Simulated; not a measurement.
## InSb: single-point calculation (part 1 of 2)

- system: InSb (slab, 16 atoms in the cell)
- method: DFT PBE, scalar-relativistic, plane waves, PAW, no spin polarisation

The structure derives from an entry of the Crystallography Open Database. It belongs to a series of runs on one base structure; here: the slab at its places in the relaxed adsorbed structure. Figures and captions count atoms from 1; the log counts them from 0 in places.

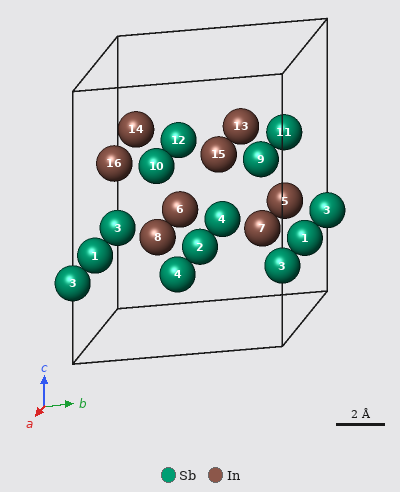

*The input geometry (spheres-only view of the cell of the calculation, with the vacuum cut short, seen slightly off an axis; atoms are numbered from 1 in the order of the input). An atom can appear more than once, as a periodic image.*

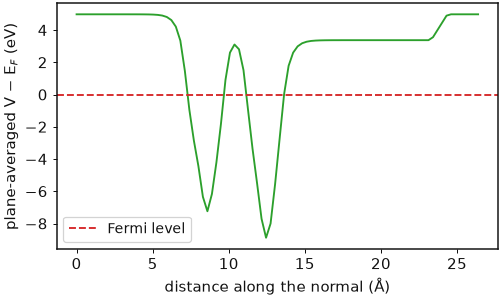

*Plane average of the electrostatic potential energy of an electron across the cell, from the Fermi level.*

The vacuum level lies 3.38 eV above the Fermi level on the upper side and 4.98 eV on the lower.

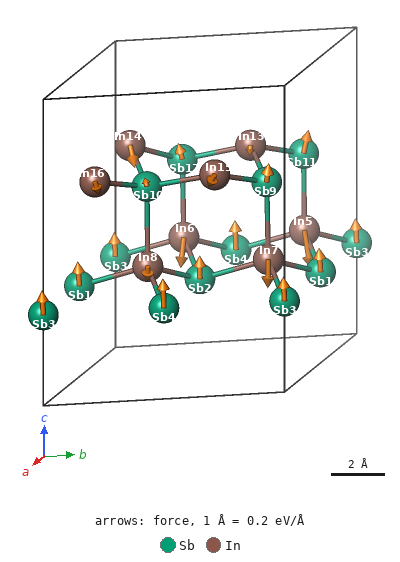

*Forces on the atoms as orange arrows (ball-and-stick view of the cell of the calculation, with the vacuum cut short, seen slightly off an axis; atoms are numbered from 1 in the order of the input).*

The largest act on In5 (0.30 eV/Å); In6 (0.24 eV/Å); Sb4 (0.23 eV/Å); In7 (0.23 eV/Å), among others. The geometry is not a stationary point of this energy.

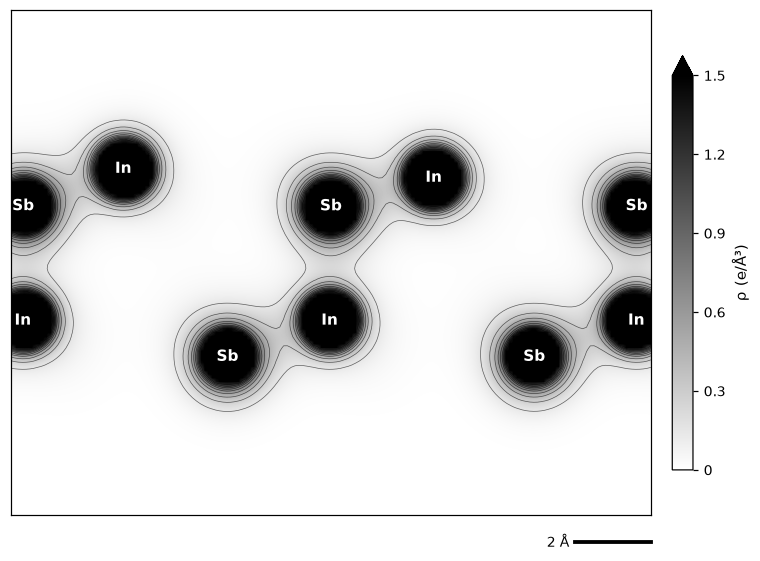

*Valence charge density (pseudo) on the (110) plane of the calculation cell, a cut from vacuum to vacuum.*

The section cuts through Sb and In sites. In–Sb (2.84 Å): the density is about 0.34 e/Å³ at the midpoint. In–Sb (2.87 Å): ρ at the midpoint is about 0.33 e/Å³. In–Sb (3.03 Å): the density is about 0.24 e/Å³ at the midpoint. The density dies away to nearly zero in the vacuum. The plotted fields are those of the smooth pseudo-waves, so they aren't physical inside the PAW spheres.

The input that produced these results follows, with the program's output.

The input
```yaml
crystal:
  lattice:
    - [9.3830948359, 0.0, 0.0]
    - [-4.6915474179, 8.125998494, 0.0]
    - [0.0, 0.0, 26.6773905325]
  atoms:
    - { symbol: Sb, position: [0.5, 0.0, 0.299879405] }
    - { symbol: Sb, position: [0.5, 0.5, 0.299879405] }
    - { symbol: Sb, position: [0.0, 0.0, 0.299879405] }
    - { symbol: Sb, position: [0.0, 0.5, 0.299879405] }
    - { symbol: In, position: [0.1666666667, 0.8333333333, 0.3357771479] }
    - { symbol: In, position: [0.1666666667, 0.3333333333, 0.3357771479] }
    - { symbol: In, position: [0.6666666667, 0.8333333333, 0.3357771479] }
    - { symbol: In, position: [0.6666666667, 0.3333333333, 0.3357771479] }
    - { symbol: Sb, position: [0.6622359108, 0.8250242407, 0.4493506765] }
    - { symbol: Sb, position: [0.6492386021, 0.3245704045, 0.4516039017] }
    - { symbol: Sb, position: [0.1664499091, 0.830206435, 0.4484921328] }
    - { symbol: Sb, position: [0.1585838246, 0.3248003346, 0.4495033813] }
    - { symbol: In, position: [0.3275623201, 0.658405179, 0.4777782022] }
    - { symbol: In, position: [0.3165292152, 0.155759223, 0.4865185138] }
    - { symbol: In, position: [0.8333745445, 0.660688459, 0.4776654811] }
    - { symbol: In, position: [0.8225507304, 0.1607124435, 0.4764142454] }
basis:
  ecutwfc: 420
kpoints:
  mp_grid: { grid: [3, 3, 1] }
hamiltonian:
  xc: pbe
scf:
  occupations: { method: gaussian, width: 0.1 }
output:
  forces: true
  eigenvalues: true
  write_density: true
  volumetric_format: npy
efield:
  axis: 3
  dipole_correction: true
  ramp_width: 0.04
```

Command:
```bash
dft run input.yaml --threads 4 --pin off --max-ram 10240MiB --backend cpu --events-out ev --progress --plain --runs-dir out
```

The program's output
```
Engine: dft, x86_64-unknown-linux-gnu
Pseudopotentials: kind: paw
Pseudopotential: Sb, paw, valence charge 15, recommended cutoff 420 eV (normal), Sb.paw
Pseudopotential: In, paw, valence charge 13, recommended cutoff 420 eV (normal), In.paw
Functional definition: PBE
  parameter kappa = 0.804
  parameter beta = 0.06672455060314922
  exchange = pbe_x(kappa = kappa, mu = beta*pi^2/3)
  correlation = pbe_c(beta = beta)
Crystal: 16 atoms, lattice volume = 2034.071 Å³
Basis set: ecut = 420 eV, 39833 PW (Γ), exchange–correlation on 128×128×360 points (8 copies of the dense FFT grid, shifted against one another)
Bands: 135, of which v1, the nominal top of the filled ones, is band 112 counted from 1 (111 counted from 0)
Symmetry: 1 space group operations
Space group: P1 (ITA 1), of the structure as read, at distance tolerance 1.3e-4 Å
k-points: 5 of 9 (time reversal used)
Non-local potential: Sb, projectors of the file, l = 0: 2, l = 1: 2, l = 2: 2, l = 3: 2
Non-local potential: In, projectors of the file, l = 0: 2, l = 1: 2, l = 2: 2, l = 3: 2
PAW form: soft (Blöchl's): semilocal exchange-correlation on the pseudo side does not see the compensation charge
PAW one-centre angular grid: Sb, 590 points (default); XC on 64 Gauss nodes
PAW one-centre angular grid: In, 590 points (default); XC on 64 Gauss nodes
Initial density: superposition of atomic densities (neutral atoms: chi_scale 0, normalization atom), corrected by the library's trained network
Initial wavefunctions: pseudopotential atomic-orbital guess
Functional: x = pbe(κ = 0.804, μ = 0.2195149727645171), c = pbe(β = 0.06672455060314922)
SCF iter   1: F=—  HF=-96655.976022 eV  |F-HF|=—  |Δ(HF+E_count)|=         —  Δρ=1.94e-3  dr2=1.31e0  ethr=1.77e-3  p=0.557 e·Å  D=4.96e-2 V/Å  ΔV_dip=-1.32 eV  dr2_dipole=3.34e-1  V_vac-E_F(+/−)=3.69/5.02 eV  ⟨swp⟩=7.8  Hψ=2784  notcnv=0  defer=7
efield: sawtooth ramp at fractional position 0.8732 (placed from the atoms, in the widest stretch of the axis that holds none; the zero of the levels goes with the place), width 0.0400; the density the first Hamiltonian is built on has a dipole p = 0.557 e·Å; the dipole correction subtracts the counter field D = 4.96e-2 V/Å, which shifts the + side's vacuum level by -1.32 eV against the − side's; the planar-averaged density in the ramp window peaks in size at 7.4e-7 e/Å³
preconditioner: auto → LDOS  [insulator: Δε(μ)=0.182 eV  Ē_g=12.545 eV  σ=0.100 eV  W_gap=0.80  n_scr=226 (ndim 8)  ℏωp=9.9 eV  f_vac=0.676  D(μ)=1.49/eV (n_scr^D=2)  ε∞_Penn≈1.6  β→1.0]
SCF iter   2: F=—  HF=-96655.957286 eV  |F-HF|=—  |Δ(HF+E_count)|=   1.87e-2  Δρ=2.16e-3  dr2=1.58e0  ethr=5.84e-4  p=0.812 e·Å  D=7.22e-2 V/Å  ΔV_dip=-1.93 eV  dr2_dipole=4.88e-1  V_vac-E_F(+/−)=3.23/5.16 eV  ⟨swp⟩=2.2  Hψ=1032  notcnv=0  defer=81
SCF iter   3: F=—  HF=-96655.855068 eV  |F-HF|=—  |Δ(HF+E_count)|=   1.02e-1  Δρ=5.63e-4  dr2=4.93e-2  ethr=5.84e-4  p=0.638 e·Å  D=5.67e-2 V/Å  ΔV_dip=-1.51 eV  dr2_dipole=1.45e-2  V_vac-E_F(+/−)=3.44/4.96 eV  ⟨swp⟩=2.0  Hψ=690  notcnv=0  defer=81
SCF iter   4: F=—  HF=-96655.852648 eV  |F-HF|=—  |Δ(HF+E_count)|=   2.42e-3  Δρ=1.88e-4  dr2=4.18e-3  ethr=2.20e-5  p=0.667 e·Å  D=5.93e-2 V/Å  ΔV_dip=-1.58 eV  dr2_dipole=1.05e-3  V_vac-E_F(+/−)=3.40/4.98 eV  ⟨swp⟩=1.8  Hψ=802  notcnv=0  defer=54
SCF iter   5: F=—  HF=-96655.852546 eV  |F-HF|=—  |Δ(HF+E_count)|=   1.02e-4  Δρ=5.24e-5  dr2=1.06e-4  ethr=1.87e-6  p=0.675 e·Å  D=6.00e-2 V/Å  ΔV_dip=-1.60 eV  dr2_dipole=7.13e-6  V_vac-E_F(+/−)=3.38/4.98 eV  ⟨swp⟩=2.6  Hψ=970  notcnv=0  defer=54
SCF iter   6: F=—  HF=-96655.852570 eV  |F-HF|=—  |Δ(HF+E_count)|=   2.38e-5  Δρ=1.98e-5  dr2=2.17e-5  ethr=4.72e-8  p=0.676 e·Å  D=6.01e-2 V/Å  ΔV_dip=-1.60 eV  dr2_dipole=2.85e-6  V_vac-E_F(+/−)=3.38/4.98 eV  ⟨swp⟩=2.0  Hψ=980  notcnv=0  defer=54
SCF iter   7: F=—  HF=-96655.852769 eV  |F-HF|=—  |Δ(HF+E_count)|=   1.99e-4  Δρ=6.57e-6  dr2=2.39e-6  ethr=9.68e-9  p=0.676 e·Å  D=6.01e-2 V/Å  ΔV_dip=-1.60 eV  dr2_dipole=3.61e-11  V_vac-E_F(+/−)=3.38/4.98 eV  ⟨swp⟩=2.0  Hψ=1112  notcnv=0  defer=54
SCF iter   8: F=—  HF=-96655.852771 eV  |F-HF|=—  |Δ(HF+E_count)|=   1.90e-6  Δρ=3.01e-6  dr2=3.83e-7  ethr=1.07e-9  p=0.676 e·Å  D=6.01e-2 V/Å  ΔV_dip=-1.60 eV  dr2_dipole=5.95e-9  V_vac-E_F(+/−)=3.38/4.98 eV  ⟨swp⟩=2.0  Hψ=1122  notcnv=0  defer=54
SCF iter   9: F=-96655.852772 eV  HF=-96655.852772 eV  |F-HF|=5.72e-8  |Δ(HF+E_count)|=   4.22e-7  Δρ=9.36e-7  dr2=6.48e-8  ethr=4.46e-11  p=0.676 e·Å  D=6.01e-2 V/Å  ΔV_dip=-1.60 eV  dr2_dipole=1.40e-8  V_vac-E_F(+/−)=3.38/4.98 eV  ⟨swp⟩=16.8  Hψ=3646  notcnv=0
SCF 1 converged in 9 iterations: F = -96655.852772 eV  dr2 = 6.48e-8
  greatest PAW one-centre occupation: 0.995 electrons in one spin orbital (limit 2), on the Sb atom at site 10 (counted from 0), in its partial waves of l = 2
SCF converged after 9 iterations
Free energy (F): -96655.852772 eV
Harris-Foulkes:  -96655.852772 eV  (|F-HF|=5.72e-8)
Internal energy: -96655.835677 eV  (E = F + TS)
E sigma→0 (E₀):  -96655.844225 eV
Entropy (-TS):   -0.017094 eV (-1.068 meV/atom)
Fermi energy:    -1.063897 eV
Dipole field:    D = 0.060145 V/Å  (p = 0.676084 e·Å, saw-weighted, corrected)
Work function:   Φ+ = 3.3781 eV   Φ− = 4.9826 eV
Levels:          The Fermi level and band energies are counted from a zero that moves with the ramp; work functions are not
--- Per-component energies (eV) ---
  E_band       = -3966.989940
  E_kinetic    = 3582.582640
  E_local      = -168273.655636  (includes V_loc(G=0)·N_el)
  E_nonlocal   = 5830.992351
  E_hartree    = 81408.297949
  E_xc         = -2821.209554
  E_vxc        = -1551.173512  (∫ρ·V_xc dr)
  E_paw        = -69835.414437  (= ΣΔE_a)
  E_vpaw       = -6373.479758  (= ΣTr[D̂ρ^β])
  E_aug_tail   = 0.000194  (compensation charges beyond the density's cutoff)
  E_efield     = 0.020331  (sawtooth field / dipole correction)
  E_vefield    = 1.164207  (∫n·V_field dr)
  E_ewald      = 53452.550484
  E_smearing   = -0.017094  (= −TS)
  E_closure    = 0.000000  (closes the sum)
  Σ components = -96655.852772   (vs F -96655.852772, Δ=0.00e0)
```

The PBE single point behind this (16 atoms in its input) took 19 s (wall time) on 4 threads of Intel Xeon 6975P-C (Granite Rapids), with a peak memory of 4.8 GiB. The host was shared, so the time is rough. The program was a development build.
